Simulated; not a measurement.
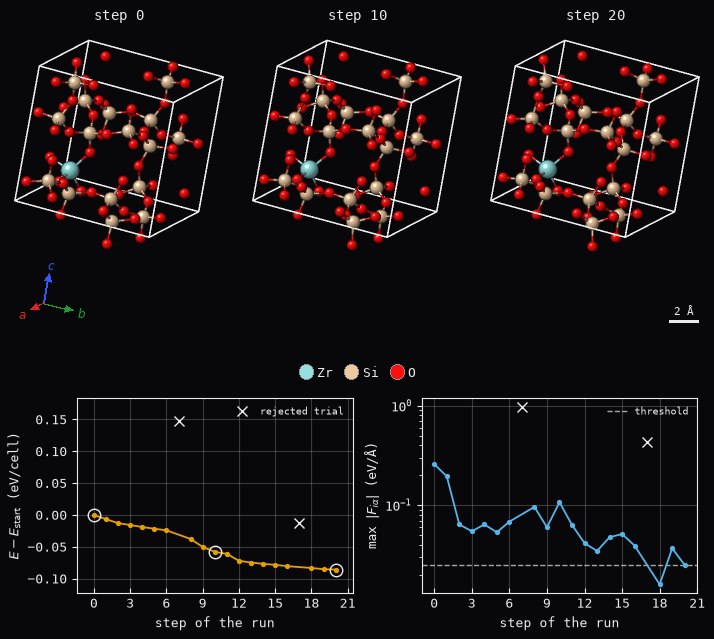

Frames of a relaxation of a defect cell of composition ZrSi₁₅O₃₂ (cell charge +1), marked on the history of the run. A ball-and-stick model of the cell of the calculation, seen slightly off an axis.

Case: Zr on a Si site (a), charge +1, atoms relaxed at the host's cell.

The calculation used an electronic-structure code, DFT PBE, scalar-relativistic, plane waves, PAW. (plane-wave cutoff 420 eV; k-point mesh 2 × 2 × 2; occupations gaussian; smearing width 0.01 eV; mesh shifted by (0.5, 0.5, 0.5); collinear spin; atoms relaxed in a fixed cell; force threshold 0.025 eV/Å; at most 45 steps)

What happens along the run?

Over 18 accepted moves (20 points after the start) the energy falls by 85.7 meV per cell of the calculation. The largest force component goes from 0.26 to 0.025 eV/Å. The line search rejected the trial steps at points 7, 17 of the run, counted from 0. The largest moves, 0.76 Å, are those of O atoms. Largest moves by element: O 0.76 Å, Si 0.50 Å, Zr 0.39 Å. The cell stays as it was. Some distances before and after: O–Zr 1.947 → 1.964 Å, O–Si 1.618 → 1.630 Å. Bond angles that change, for instance: Si–O–Si 156.0° → 171.2°, Si–O–Si 138.4° → 150.7°, Si–O–Si 160.0° → 150.5°. The run took 32 min on 4 threads of Arm Neoverse V1 (shared host), peak memory 2.9 GiB. From step 0 to 10: O atoms move most (0.51 Å), energy −57.9 meV per cell of the calculation. From step 10 to 20: O atoms move most (0.34 Å), energy −27.9 meV per cell of the calculation.

```json
{"step": "0", "E − E(0), meV/atom": "0.00", "largest force component, eV/Å": "0.2583", "note": ""}
{"step": "1", "E − E(0), meV/atom": "-0.14", "largest force component, eV/Å": "0.1949", "note": ""}
{"step": "2", "E − E(0), meV/atom": "-0.27", "largest force component, eV/Å": "0.0640", "note": ""}
{"step": "3", "E − E(0), meV/atom": "-0.33", "largest force component, eV/Å": "0.0546", "note": ""}
{"step": "4", "E − E(0), meV/atom": "-0.39", "largest force component, eV/Å": "0.0639", "note": ""}
{"step": "5", "E − E(0), meV/atom": "-0.45", "largest force component, eV/Å": "0.0533", "note": ""}
{"step": "6", "E − E(0), meV/atom": "-0.50", "largest force component, eV/Å": "0.0683", "note": ""}
{"step": "7", "E − E(0), meV/atom": "3.06", "largest force component, eV/Å": "0.9784", "note": "rejected"}
{"step": "8", "E − E(0), meV/atom": "-0.78", "largest force component, eV/Å": "0.0960", "note": ""}
{"step": "9", "E − E(0), meV/atom": "-1.04", "largest force component, eV/Å": "0.0598", "note": ""}
{"step": "10", "E − E(0), meV/atom": "-1.21", "largest force component, eV/Å": "0.1070", "note": ""}
{"step": "11", "E − E(0), meV/atom": "-1.27", "largest force component, eV/Å": "0.0632", "note": ""}
{"step": "12", "E − E(0), meV/atom": "-1.50", "largest force component, eV/Å": "0.0415", "note": ""}
{"step": "13", "E − E(0), meV/atom": "-1.55", "largest force component, eV/Å": "0.0346", "note": ""}
{"step": "14", "E − E(0), meV/atom": "-1.60", "largest force component, eV/Å": "0.0476", "note": ""}
{"step": "15", "E − E(0), meV/atom": "-1.63", "largest force component, eV/Å": "0.0512", "note": ""}
{"step": "16", "E − E(0), meV/atom": "-1.67", "largest force component, eV/Å": "0.0391", "note": ""}
{"step": "17", "E − E(0), meV/atom": "-0.26", "largest force component, eV/Å": "0.4347", "note": "rejected"}
{"step": "18", "E − E(0), meV/atom": "-1.73", "largest force component, eV/Å": "0.0159", "note": ""}
{"step": "19", "E − E(0), meV/atom": "-1.77", "largest force component, eV/Å": "0.0368", "note": ""}
{"step": "20", "E − E(0), meV/atom": "-1.79", "largest force component, eV/Å": "0.0250", "note": ""}
```

Limits of the set-up: the cell is charged, on a uniform background, and energies carry no finite-size correction.
